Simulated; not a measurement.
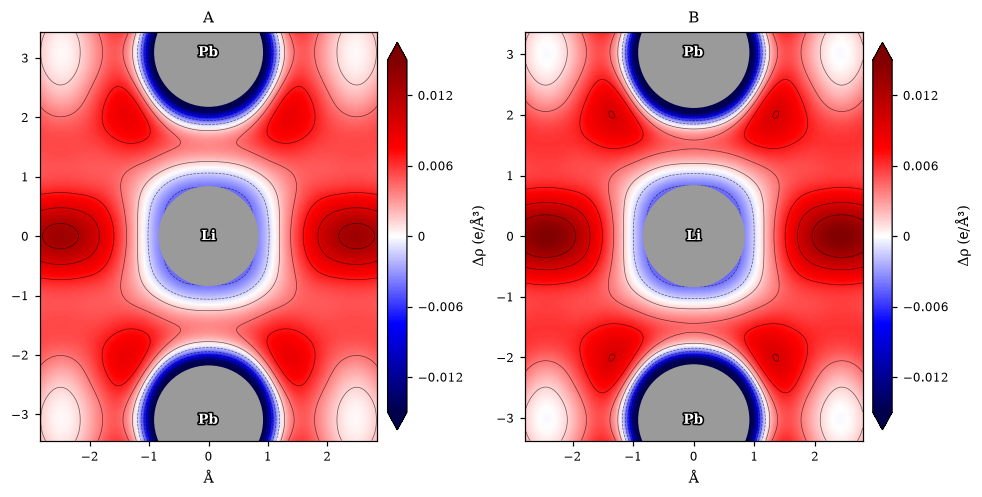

LiPb: deformation density on the (100) plane of the conventional cell at two volumes, with the same fractional coordinates and one colour scale. Grey discs cover the cores. Panel B has 94 % of the volume of panel A.

Space group R-3m.

Method: DFT PBE, scalar-relativistic, plane waves, PAW.

> What changes between the database cell and the scaled one?

From A to B, Li–Pb goes from 3.06 to 3.00 Å, and Δρ at its midpoint from +0.005 to +0.006 e/Å³.
The pressure is 0.8 GPa in A and 3.3 GPa in B.
The rearranged charge is 0.07 e an atom in A and 0.07 e in B.

Run times: 22 s (base cell) and 22 s (scaled cell), on 1 thread of Arm Neoverse N1 (shared host).
